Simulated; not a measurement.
## Band-structure calculation of KF

System: KF (Fm-3m, 2 atoms in the cell).
Method: DFT, PBEsol, all-electron LAPW, scalar-relativistic, no spin polarisation.

The structure derives from an entry of the Crystallography Open Database.

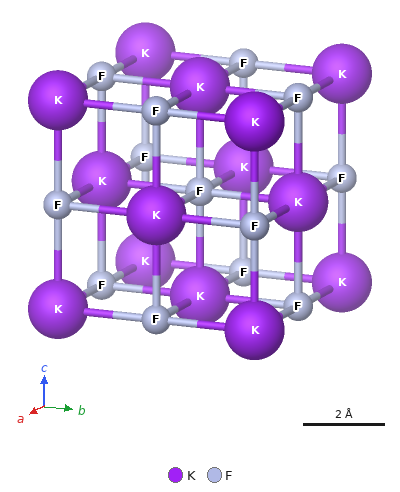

Figure 1. The structure (ball-and-stick view of the cell 4 times as large as that of the calculation, set on its symmetry axes, seen slightly off an axis). Near neighbours in the crystal (not all of them lie inside the picture): K has 6 F at 2.67 Å; F has 6 K at 2.67 Å.

### Results in brief

| quantity | value |
| --- | --- |
| outcome | converged |
| space group (tolerance 0.01 Å) | Fm-3m (225) |
| electrons in bands | 24 |
| free energy | −19076.3769 eV |
| Fermi energy | 4.724 eV |
| gap on the k-point mesh | 6.03 eV |
| pressure | −0.72 GPa |
| largest force (length of the vector) | under 0.001 eV/Å |
| hardware | 1 thread of Intel Xeon @ 2.90GHz (Ice Lake), 64 GiB of memory available, shared host |
| wall time | 8.9 s |
| peak memory | 0.29 GiB |

### Input
```yaml
crystal:
  lattice:
    - [0.0, 2.6735, 2.6735]
    - [2.6735, 0.0, 2.6735]
    - [2.6735, 2.6735, 0.0]
  atoms:
    - { symbol: K, position: [0.0, 0.0, 0.0] }
    - { symbol: F, position: [0.5, 0.5, 0.5] }
kpoints:
  mp_grid: { grid: [9, 9, 9] }
  band_path:
    path:
      - [0.0, 0.0, 0.0]
      - [0.5, 0.0, 0.5]
      - [0.625, 0.25, 0.625]
      - [0.375, 0.375, 0.75]
      - [0.0, 0.0, 0.0]
      - [0.5, 0.5, 0.5]
      - [0.5, 0.25, 0.75]
      - [0.5, 0.0, 0.5]
    npoints: 14
scf:
  occupations: { method: fermi_dirac, width: 0.01 }
hamiltonian:
  xc: pbesol
  pseudopotentials: { kind: all_electron, lapw: { basis_error: 0.001 } }
output:
  forces: true
  stress: true
  eigenvalues: true
  populations: true
  dos: { projected: true, de: 0.2, e_range: [-14, 8] }
```

Launch command:
```bash
dft run input.yaml --threads 1 --pin off --max-ram 3072MiB --backend cpu --events-out ev --progress --plain --runs-dir out
```

### Log
```
K: projections on atomic orbitals take those of the free atom 1s2 2s2 2p6 3s2 3p6 4s1, of charge +0.00 (hamiltonian.pseudopotentials.projection_atoms)
F: projections on atomic orbitals take those of the free atom 1s2 2s2 2p5, of charge +0.00 (hamiltonian.pseudopotentials.projection_atoms)
LAPW: plane waves up to 7.302 Å⁻¹, error target 1.0e-3 eV per atom; small_component_spin mean_spin; F in spheres of 1.329 Å, 7 of its electrons in bands, Dirac shells []; K in spheres of 1.345 Å, 17 of its electrons in bands, Dirac shells [] (how accurate: hamiltonian.pseudopotentials.lapw.basis_error, Limitations)
Engine: dft, x86_64-unknown-linux-gnu
Pseudopotentials: kind: all_electron
Pseudopotential: K, LAPW, valence charge 17, lapw/all_electron/scalar/gaussian/K, Koelling and Harmon's equation, gaussian nucleus
Pseudopotential: F, LAPW, valence charge 7, lapw/all_electron/scalar/gaussian/F, Koelling and Harmon's equation, gaussian nucleus
Functional definition: PBEsol
  exchange = pbesol_x
  correlation = pbesol_c
Crystal: 2 atoms, lattice volume = 38.218 Å³
Basis set: ecut = 203.12569829337048 eV, 259 PW (Γ), exchange–correlation at level 2
Bands: 16, of which v1, the nominal top of the filled ones, is band 12 counted from 1 (11 counted from 0)
Symmetry: 48 space group operations
Space group: Fm-3m (ITA 225), of the structure as read, at distance tolerance 3.4e-5 Å
k-points: 35 of 729
Non-local potential: K, projectors of the file, none
Non-local potential: F, projectors of the file, none
Initial density: superposition of atomic densities (chi_scale 0.1, normalization cell, long waves kept (reshape's long-wave potential 0.00 eV rms))
Initial wavefunctions: plane waves of lowest kinetic energy (no species holds an atomic orbital)
Functional: x = pbesol(κ = 0.804, μ = 0.12345679012345678), c = pbesol(β = 0.046)
iter 1 solved again at ethr=3.37e-3 eV; its pass at ethr=1.00e-1 eV (dr2=8.09e-1 eV) is discarded
SCF iter   1: F=—  HF=-19077.543225 eV  |F-HF|=—  |Δ(HF+E_count)|=         —  Δρ=3.57e-2  dr2=8.09e-1  ethr=3.37e-3  ⟨swp⟩=2.0  Hψ=3493  notcnv=0
preconditioner: auto → none  [insulator: Δε(μ)=8.485 eV  Ē_g=20.777 eV  σ=0.010 eV  W_gap=1.00  n_scr=14 (ndim 8)  ℏωp=24.0 eV  f_vac=0.000  D(μ)=0.00/eV (n_scr^D=0)  ε∞_Penn≈2.3]
iter 2 solved again at ethr=1.90e-5 eV; its pass at ethr=3.37e-3 eV (dr2=4.55e-3 eV) is discarded
SCF iter   2: F=—  HF=-19076.673794 eV  |F-HF|=—  |Δ(HF+E_count)|=   8.69e-1  Δρ=4.16e-3  dr2=4.55e-3  ethr=1.90e-5  ⟨swp⟩=2.5  Hψ=3262  notcnv=0
SCF iter   3: F=—  HF=-19076.381525 eV  |F-HF|=—  |Δ(HF+E_count)|=   2.92e-1  Δρ=9.11e-3  dr2=5.26e-2  ethr=1.89e-5  ⟨swp⟩=3.3  Hψ=2153  notcnv=0
SCF iter   4: F=—  HF=-19076.378556 eV  |F-HF|=—  |Δ(HF+E_count)|=   2.97e-3  Δρ=8.13e-4  dr2=3.42e-4  ethr=1.89e-5  ⟨swp⟩=3.8  Hψ=2286  notcnv=0
SCF iter   5: F=—  HF=-19076.376824 eV  |F-HF|=—  |Δ(HF+E_count)|=   1.73e-3  Δρ=1.83e-4  dr2=1.52e-5  ethr=1.43e-6  ⟨swp⟩=3.0  Hψ=1958  notcnv=0
SCF iter   6: F=—  HF=-19076.376832 eV  |F-HF|=—  |Δ(HF+E_count)|=   8.39e-6  Δρ=1.09e-4  dr2=7.41e-6  ethr=6.35e-8  ⟨swp⟩=3.0  Hψ=2048  notcnv=0
SCF iter   7: F=—  HF=-19076.376860 eV  |F-HF|=—  |Δ(HF+E_count)|=   2.82e-5  Δρ=2.33e-5  dr2=3.35e-7  ethr=3.09e-8  ⟨swp⟩=2.7  Hψ=1739  notcnv=0
SCF iter   8: F=-19076.376860 eV  HF=-19076.376860 eV  |F-HF|=1.80e-8  |Δ(HF+E_count)|=   2.58e-8  Δρ=3.39e-6  dr2=7.18e-9  ethr=1.40e-9  ⟨swp⟩=3.0  Hψ=1776  notcnv=0
SCF 1 converged in 8 iterations: F = -19076.376860 eV  dr2 = 7.18e-9
NSCF: frozen V_eff on 99 k-points
SCF converged after 8 iterations
Free energy (F): -19076.376860 eV
Harris-Foulkes:  -19076.376860 eV  (|F-HF|=1.80e-8)
Internal energy: -19076.376860 eV  (E = F + TS)
E sigma→0 (E₀):  -19076.376860 eV
Fermi energy:    4.723509 eV
--- Per-component energies (eV) ---
  E_band       = -2415.215890
  E_kinetic    = 19182.459021
  E_xc         = -1164.233701
  E_electrostatic = -37094.602180  (all electrons and nuclei)
  E_smearing   = -0.000000  (= −TS)
  E_closure    = 0.000000  (closes the sum)
  E_atoms      = -19067.881260  (free atoms, spherical and without spin; not in F)
  Σ components = -19076.376860   (vs F -19076.376860, Δ=0.00e0)
  Basis errors (estimates in eV, not in F): energy 2.8e-4 per atom: plane waves 2.6e-4 (1.4e-4 summed), levels above the bands 0.0e0, relativity 1.9e-8, radial functions 1.9e-5, core shells 7.5e-11; eigenvalues (radial functions only) 2.2e-5; not estimated: angular momenta, meshes, grids; target (lapw.basis_error) 1.0e-3; muffin-tin radii F 1.329 Å, K 1.345 Å
--- Forces (eV/Å), atoms counted from 1 ---
  atom   1  K     -0.00000000    -0.00000000     0.00000000
  atom   2  F      0.00000000    -0.00000000    -0.00000000
  max |Σ_I F_I| component: 1.41e-30 eV/Å
--- Stress (GPa, compression-positive) ---
       -0.715401       0.000000       0.000000
        0.000000      -0.715401       0.000000
        0.000000       0.000000      -0.715401
  P = ⅓ Tr σ = -0.7154 GPa (-7.154 kbar)
--- Band table (eV; the first three rows and the last of 35) ---
  k-point 0: bands = ["-341.6016", "-268.6272", "-268.6272", "-268.6272", "-24.2617", "-16.8278", "-7.5756", "-7.5756", "-7.5756", "1.6979", "1.6979", "1.6979", "7.7302", "12.3258", "12.3258", "12.3258"]
  k-point 1: bands = ["-341.6016", "-268.6272", "-268.6272", "-268.6272", "-24.2504", "-16.8382", "-7.6090", "-7.5800", "-7.5800", "1.5822", "1.6549", "1.6549", "8.0777", "12.1117", "12.4917", "12.4917"]
  k-point 2: bands = ["-341.6016", "-268.6272", "-268.6272", "-268.6272", "-24.2218", "-16.8647", "-7.6927", "-7.5911", "-7.5911", "1.3211", "1.5480", "1.5480", "8.9771", "11.7625", "12.9221", "12.9221"]
  k-point 34: bands = ["-341.6016", "-268.6272", "-268.6272", "-268.6272", "-24.1420", "-16.8731", "-7.9804", "-7.9327", "-7.6661", "1.2812", "1.4943", "1.5481", "11.0803", "11.5490", "12.8574", "15.0312"]
--- Löwdin populations: 2 sites ---
  site symbol       q [e]
     0      K     18.1536
     1      F      9.7683
  spilling = 0.002788 (of n_electrons = 28.000000)
```

### File dos.tsv
```
# E-E_F[eV]	g_bin_mean(E)[states/eV]	N(E)
# format = dft-dos/2
# fermi_ev = 4.723509
# fermi_mp_grid = 9 9 9
# fermi_mp_shift = 0 0 0
# g_bin_mean(E): the states in a bin one row spacing wide, centred on E, divided by that spacing. States that the method places at a single energy (under output.dos.method: tetrahedron, those of a tetrahedron whose four corners have one energy) are counted whole in the row whose bin holds that energy (on the edge of two bins, in the lower row). The sum of g_bin_mean over a run of rows, times the row spacing, is the number of states from half a spacing under the first of them to half a spacing over the last (a plain sum, not the trapezoid rule).
-14.000000	0.000000e0	1.200000e1
-13.800000	0.000000e0	1.200000e1
-13.600000	0.000000e0	1.200000e1
-13.400000	0.000000e0	1.200000e1
-13.200000	0.000000e0	1.200000e1
-13.000000	0.000000e0	1.200000e1
-12.800000	2.030016e0	1.206489e1
-12.600000	1.048824e1	1.313111e1
-12.400000	1.746646e1	1.606444e1
-12.200000	1.528743e-2	1.800000e1
-12.000000	0.000000e0	1.800000e1
-11.800000	0.000000e0	1.800000e1
-11.600000	0.000000e0	1.800000e1
-11.400000	0.000000e0	1.800000e1
-11.200000	0.000000e0	1.800000e1
-11.000000	0.000000e0	1.800000e1
-10.800000	0.000000e0	1.800000e1
-10.600000	0.000000e0	1.800000e1
-10.400000	0.000000e0	1.800000e1
-10.200000	0.000000e0	1.800000e1
-10.000000	0.000000e0	1.800000e1
-9.800000	0.000000e0	1.800000e1
-9.600000	0.000000e0	1.800000e1
-9.400000	0.000000e0	1.800000e1
-9.200000	0.000000e0	1.800000e1
-9.000000	0.000000e0	1.800000e1
-8.800000	0.000000e0	1.800000e1
-8.600000	0.000000e0	1.800000e1
-8.400000	0.000000e0	1.800000e1
-8.200000	0.000000e0	1.800000e1
-8.000000	0.000000e0	1.800000e1
-7.800000	0.000000e0	1.800000e1
-7.600000	0.000000e0	1.800000e1
-7.400000	0.000000e0	1.800000e1
-7.200000	0.000000e0	1.800000e1
-7.000000	0.000000e0	1.800000e1
-6.800000	0.000000e0	1.800000e1
-6.600000	0.000000e0	1.800000e1
-6.400000	0.000000e0	1.800000e1
-6.200000	0.000000e0	1.800000e1
-6.000000	0.000000e0	1.800000e1
-5.800000	0.000000e0	1.800000e1
-5.600000	0.000000e0	1.800000e1
-5.400000	0.000000e0	1.800000e1
-5.200000	0.000000e0	1.800000e1
-5.000000	0.000000e0	1.800000e1
-4.800000	0.000000e0	1.800000e1
-4.600000	0.000000e0	1.800000e1
-4.400000	0.000000e0	1.800000e1
-4.200000	0.000000e0	1.800000e1
-4.000000	0.000000e0	1.800000e1
-3.800000	6.152634e-1	1.800188e1
-3.600000	5.251804e0	1.853948e1
-3.400000	7.517608e0	1.964403e1
-3.200000	1.538785e1	2.231465e1
-3.000000	1.227477e0	2.400000e1
-2.800000	0.000000e0	2.400000e1
-2.600000	0.000000e0	2.400000e1
-2.400000	0.000000e0	2.400000e1
-2.200000	0.000000e0	2.400000e1
-2.000000	0.000000e0	2.400000e1
-1.800000	0.000000e0	2.400000e1
-1.600000	0.000000e0	2.400000e1
-1.400000	0.000000e0	2.400000e1
-1.200000	0.000000e0	2.400000e1
-1.000000	0.000000e0	2.400000e1
-0.800000	0.000000e0	2.400000e1
-0.600000	0.000000e0	2.400000e1
-0.400000	0.000000e0	2.400000e1
-0.200000	0.000000e0	2.400000e1
0.000000	0.000000e0	2.400000e1
0.200000	0.000000e0	2.400000e1
0.400000	0.000000e0	2.400000e1
0.600000	0.000000e0	2.400000e1
0.800000	0.000000e0	2.400000e1
1.000000	0.000000e0	2.400000e1
1.200000	0.000000e0	2.400000e1
1.400000	0.000000e0	2.400000e1
1.600000	0.000000e0	2.400000e1
1.800000	0.000000e0	2.400000e1
2.000000	0.000000e0	2.400000e1
2.200000	0.000000e0	2.400000e1
2.400000	0.000000e0	2.400000e1
2.600000	0.000000e0	2.400000e1
2.800000	0.000000e0	2.400000e1
3.000000	8.308887e-4	2.400000e1
3.200000	2.496415e-2	2.400148e1
3.400000	6.839408e-2	2.401181e1
3.600000	8.756584e-2	2.402698e1
3.800000	1.133335e-1	2.404701e1
4.000000	1.402473e-1	2.407238e1
4.200000	1.664931e-1	2.410305e1
4.400000	1.935872e-1	2.413903e1
4.600000	2.219339e-1	2.418054e1
4.800000	2.559504e-1	2.422793e1
5.000000	3.079709e-1	2.428402e1
5.200000	4.904056e-1	2.435583e1
5.400000	8.848699e-1	2.449208e1
5.600000	1.085261e0	2.469886e1
5.800000	1.428115e0	2.493083e1
6.000000	2.257336e0	2.531328e1
6.200000	2.654462e0	2.582092e1
6.400000	1.195104e0	2.622303e1
6.600000	1.583204e0	2.645074e1
6.800000	2.713508e0	2.686399e1
7.000000	2.467998e0	2.747516e1
7.200000	1.219749e0	2.780330e1
7.400000	4.359284e-1	2.798949e1
7.600000	1.447236e-2	2.800000e1
7.800000	2.078708e-1	2.801836e1
8.000000	6.442691e-1	2.808387e1
```

### File populations.tsv
```
# site	symbol	l	j	q
# orbitals = lowdin
# n_electrons = 28.000000
# spilling = 0.002788
# projection_atom_K: 1s2 2s2 2p6 3s2 3p6 4s1
# projection_atom_F: 1s2 2s2 2p5
0	K	0_1S	-	1.999976
0	K	0_2S	-	1.998509
0	K	0_3S	-	1.955092
0	K	0_4S	-	0.220135
0	K	1_2P	-	5.999966
0	K	1_3P	-	5.979921
1	F	0_1S	-	1.999576
1	F	0_2S	-	1.937737
1	F	1_2P	-	5.831033
```

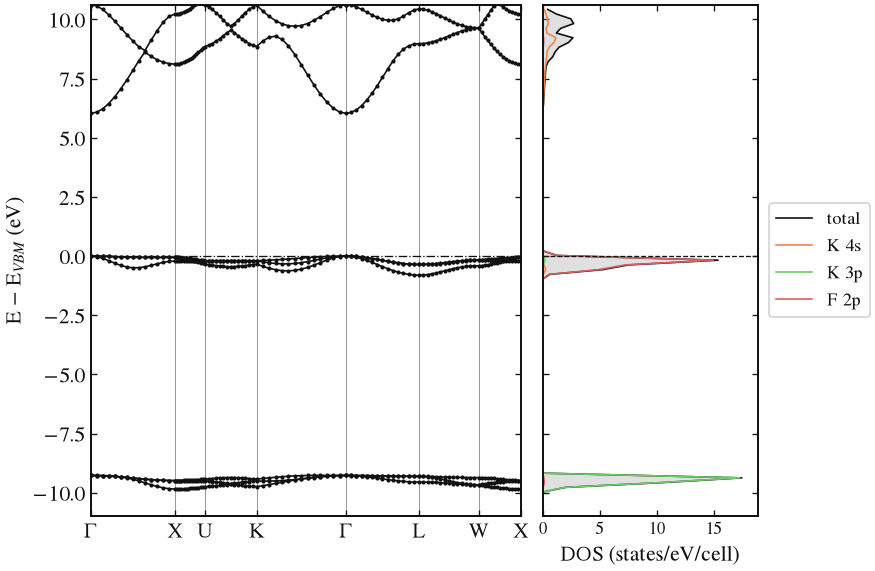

Figure 2. Band structure along Γ–X–U–K–Γ–L–W–X and density of states (projected on atomic shells), with energies from the valence-band top. There is a gap of 6.03 eV on this path, direct, at Γ.
